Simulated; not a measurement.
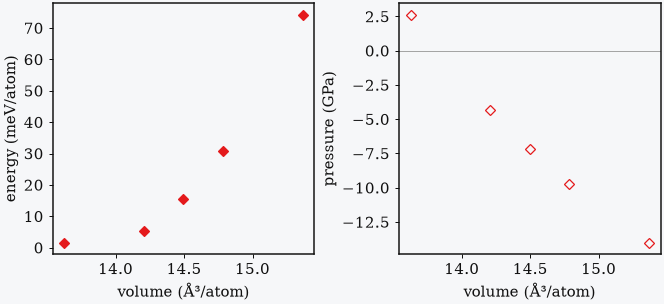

Plotted: energy and pressure against volume for SnO₂, space group R-3m (No. 166).

Cell as given: a = 5.151 Å, b = 5.151 Å, c = 5.151 Å, α = 36.59°, β = 36.59°, γ = 36.59°; 3 atoms.

Computed with an electronic-structure code: plane-wave DFT, no spin polarisation; energies at scaled volumes of the given cell, shape and fractions fixed, counted from the fit's minimum, third-order Birch-Murnaghan fit. Level: r2SCAN.

- k mesh: 10×10×10
- occupations: Fermi–Dirac
- smearing width: 0.05 eV
- potentials: built-in PAW
- wave cutoff: 500 eV
- density cutoff: 2000 eV

The points at volume 13.92 Å³/atom and 15.08 Å³/atom are left out of the plot. What values does the calculation give there?

| volume (Å³/atom) | energy (meV/atom) | pressure (GPa) |
| --- | --- | --- |
| 13.92 | 0.28 | −1.04 |
| 15.08 | 50.64 | −12.00 |

Limits of the calculation: the atomic fractions, and in a volume scan the shape, are frozen while scaling, which makes layered, chain and framework solids too stiff.

Time and hardware: a run of the r2SCAN equation of state behind this (3 atoms in its input) took 64 s (wall time) on one thread of Intel Xeon at 2.3 GHz. The host was shared, and the program was a development build.
